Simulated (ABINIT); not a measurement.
## Geometry relaxation of Ge

Ge (Imma, 2 atoms in the cell), computed with Kohn-Sham DFT of a periodic cell, PBE with D3, JTH PAW PBE v2.0, no spin polarisation (ABINIT 10.8.3).

The structure derives from a Materials Project entry. The input holds or restrains some coordinates.

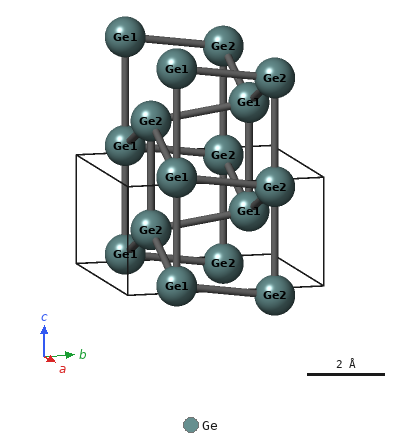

**Figure 1.** The input geometry (ball-and-stick view of the cell 2 times as large as that of the calculation, set on its symmetry axes, repeated 1 × 1 × 2, seen slightly off an axis; atoms are numbered from 1 in the order of the input). An atom can appear more than once, as a periodic image.

Results in brief:

| quantity | value |
| --- | --- |
| outcome | converged under the restraints of the input |
| space group (tolerance 0.01 Å) | Imma (74) |
| electrons treated | 28 |
| free energy | −5201.6172 eV |
| dispersion energy | −0.3595 eV |
| gap on the k-point mesh | none (metallic) |
| pressure | −0.01 GPa |
| final volume | 38.30 Å³ |
| largest force (length of the vector) at the end, held atoms and coordinates included | 0.007 eV/Å |
| final cell | a = 3.949 Å, b = 3.949 Å, c = 3.949 Å, α = 102.08°, β = 92.72°, γ = 138.01° |
| hardware | 1 thread of Intel Xeon (Granite Rapids), 128 GiB of memory available, shared host |
| wall time | 3.2 min |
| peak memory | 0.14 GiB |

The input:
```python
import json, os
import numpy as np
from ase.constraints import FixSymmetry
from ase.optimize import LBFGS
from ase.filters import FrechetCellFilter
from ase.units import GPa
from ase.calculators.mixing import SumCalculator
from dftd3.ase import DFTD3
from ase.calculators.abinit import Abinit, AbinitProfile
from ase import Atoms

atoms = Atoms(['Ge', 'Ge'],
              cell=[[-2.495898, 2.650863, 1.436947], [2.495898, -2.650863, 1.436947], [2.495898, 2.650863, -1.436947]],
              scaled_positions=[[0.314057, 0.064057, 0.25], [0.685943, 0.935943, 0.75]],
              pbc=True)

profile = AbinitProfile(command='abinit', pp_paths=[os.path.abspath('pseudos')])
params = dict(
    pps='pawxml', xc='PBE',
    chksymtnons=0,
    tolsym=1e-05,
    ecut=598.6505,
    pawecutdg=1197.301,
    pawxcdev=0,
    kptopt=1,
    ngkpt=[6, 6, 6],
    nshiftk=1,
    shiftk=[0.0, 0.0, 0.0],
    ixc=11,
    nband=18,
    occopt=3,
    tsmear=0.05,
    nstep=100,
    tolvrs=1e-09,
    prtwf=0,
    prtden=0,
    ecutsm=0.5,
)

atoms.calc = SumCalculator([Abinit(profile=profile, directory='run', **params), DFTD3(method='pbe', damping='d3zero')])
atoms.set_constraint(FixSymmetry(atoms, symprec=1e-4))
opt = LBFGS(FrechetCellFilter(atoms), trajectory='opt.traj')
converged = opt.run(fmax=0.02, steps=30)
print('converged', converged)
print('cell (A)', np.round(atoms.cell[:], 5).tolist())
energy = atoms.get_potential_energy()
forces = atoms.get_forces()
stress = atoms.get_stress()
print(f'energy {energy:.6f} eV')
print('forces (eV/A)')
print(np.round(forces, 5))
print('stress (GPa, Voigt, tension positive)', np.round(stress / GPa, 4))
json.dump(dict(energy=energy, forces=forces.tolist(), stress=stress.tolist(), cell=atoms.cell.tolist(), frac=atoms.get_scaled_positions(wrap=False).tolist()), open('results.json', 'w'))
```

File abinit.in:
```
chksymtnons 0
ecut 598.6505 eV
ecutsm 0.5
ixc 11
kptopt 1
natom 2
nband 18
ngkpt
6 6 6
nshiftk 1
nsppol 1
nstep 100
occopt 3
pawecutdg 1197.301 eV
pawxcdev 0
prtden 0
prtwf 0
shiftk
0.0 0.0 0.0
tolsym 1e-05
tolvrs 1e-09
tsmear 0.05 eV
#Definition of the unit cell
acell
1.00000000000000 1.00000000000000 1.00000000000000 Angstrom
rprim
-2.48302281658904 2.72546778270793 1.41497264673796
2.48302281658904 -2.72546778270793 1.41497264673796
2.48302281658904 2.72546778270793 -1.41497264673796
chkprim 0 # Allow non-primitive cells
#Definition of the atom types
ntypat 1
znucl 32
#Enumerate different atomic species
typat
 1 1
pseudos "./pseudos/Ge.GGA_PBE-JTH.xml"
#Definition of the atoms
xcart
0.00000000000000 2.57519383705501 0.34077992244881
4.69223308755750 2.57519383705501 2.33313085543653
chkexit 1 # abinit.exit file in the running directory terminates after the current SCF
```

Launched with:
```bash
python run.py
```

The program's output:
```
Step          Energy          fmax
LBFGS:    0    -5201.599452        0.622353
LBFGS:    1    -5201.605445        0.494360
LBFGS:    2    -5201.616286        0.074826
LBFGS:    3    -5201.617046        0.050252
LBFGS:    4    -5201.617196        0.039040
LBFGS:    5    -5201.617213        0.030728
LBFGS:    6    -5201.617192        0.020764
LBFGS:    7    -5201.617162        0.008763
converged True
cell (A) [[-2.48302, 2.72547, 1.41497], [2.48302, -2.72547, 1.41497], [2.48302, 2.72547, -1.41497]]
energy -5201.617162 eV
forces (eV/A)
[[ 0.      -0.      -0.00687]
 [-0.       0.       0.00687]]
stress (GPa, Voigt, tension positive) [-0.0589  0.0733  0.0071  0.      0.      0.    ]
```

Trajectory as extended XYZ (Å, eV, eV/Å), 8 frames, from step=0 to step=7:
```
2
Lattice="-2.4959 2.6509 1.4369 2.4959 -2.6509 1.4369 2.4959 2.6509 -1.4369" Properties=species:S:1:pos:R:3:forces:R:3 step=0 energy=-5201.59945
Ge    0.0000    1.3254    0.1841    0.0000   0.0000   0.0232
Ge    2.4959    1.3254    1.2529    0.0000   0.0000  -0.0232
2
Lattice="-2.4942 2.6627 1.4342 2.4942 -2.6627 1.4342 2.4942 2.6627 -1.4342" Properties=species:S:1:pos:R:3:forces:R:3 step=1 energy=-5201.60545
Ge    0.0000    1.3313    0.1841    0.0000   0.0000   0.0084
Ge    2.4942    1.3313    1.2501    0.0000   0.0000  -0.0084
2
Lattice="-2.4877 2.7081 1.4240 2.4877 -2.7081 1.4240 2.4877 2.7081 -1.4240" Properties=species:S:1:pos:R:3:forces:R:3 step=2 energy=-5201.61629
Ge    0.0000    1.3540    0.1833    0.0000   0.0000  -0.0154
Ge    2.4877    1.3540    1.2407    0.0000   0.0000   0.0154
2
Lattice="-2.4862 2.7175 1.4216 2.4862 -2.7175 1.4216 2.4862 2.7175 -1.4216" Properties=species:S:1:pos:R:3:forces:R:3 step=3 energy=-5201.61705
Ge    0.0000    1.3587    0.1829    0.0000   0.0000  -0.0129
Ge    2.4862    1.3587    1.2387    0.0000   0.0000   0.0129
2
Lattice="-2.4848 2.7243 1.4192 2.4848 -2.7243 1.4192 2.4848 2.7243 -1.4192" Properties=species:S:1:pos:R:3:forces:R:3 step=4 energy=-5201.61720
Ge    0.0000    1.3622    0.1823    0.0000   0.0000  -0.0103
Ge    2.4848    1.3622    1.2370    0.0000   0.0000   0.0103
2
Lattice="-2.4842 2.7260 1.4181 2.4842 -2.7260 1.4181 2.4842 2.7260 -1.4181" Properties=species:S:1:pos:R:3:forces:R:3 step=5 energy=-5201.61721
Ge    0.0000    1.3630    0.1819    0.0000   0.0000  -0.0094
Ge    2.4842    1.3630    1.2362    0.0000   0.0000   0.0094
2
Lattice="-2.4834 2.7267 1.4162 2.4834 -2.7267 1.4162 2.4834 2.7267 -1.4162" Properties=species:S:1:pos:R:3:forces:R:3 step=6 energy=-5201.61719
Ge    0.0000    1.3634    0.1811    0.0000   0.0000  -0.0079
Ge    2.4834    1.3634    1.2352    0.0000   0.0000   0.0079
2
Lattice="-2.4830 2.7255 1.4150 2.4830 -2.7255 1.4150 2.4830 2.7255 -1.4150" Properties=species:S:1:pos:R:3:forces:R:3 step=7 energy=-5201.61716
Ge    0.0000    1.3627    0.1803    0.0000   0.0000  -0.0069
Ge    2.4830    1.3627    1.2346    0.0000   0.0000   0.0069
```

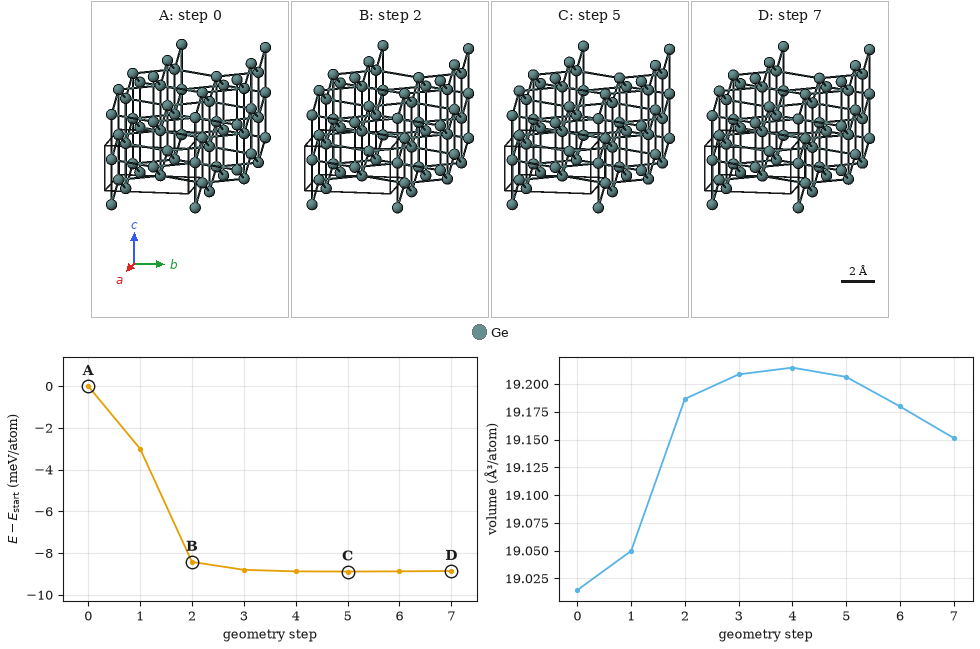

**Figure 2.** Frames of the restrained relaxation (ball-and-stick view of the cell 2 times as large as that of the calculation, set on its symmetry axes, repeated 2 × 2 × 3, seen slightly off an axis) above the curves, on which the letters mark them (steps are counted from 0).

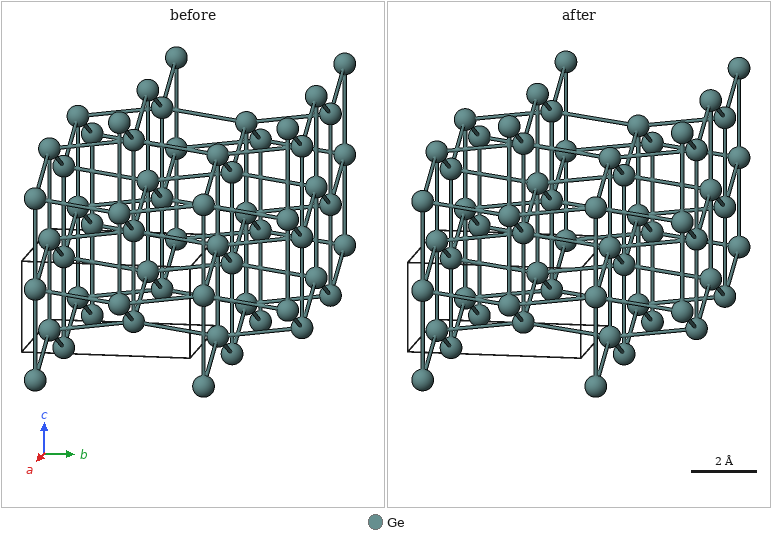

**Figure 3.** Before (left) and after (right) the restrained relaxation, at one scale (ball-and-stick view of the cell 2 times as large as that of the calculation, set on its symmetry axes, repeated 2 × 2 × 3, seen slightly off an axis). The atoms keep their places relative to the cell (all moves are under 0.005 Å). Cell: a 4.992 → 4.966 Å (−0.5 %), b 5.302 → 5.451 Å (+2.8 %), c 2.874 → 2.830 Å (−1.5 %). Volume +0.7 %. Among the contacts that change: Ge1–Ge2 2.676 → 2.749 Å, Ge1–Ge1 2.874 → 2.830 Å. The space group stays Imma (No. 74). Over 7 geometry steps the energy falls by 8.9 meV per atom. The largest force component goes from 0.023 to 0.0069 eV/Å. (Atoms are counted from 1 in the order of the input.)
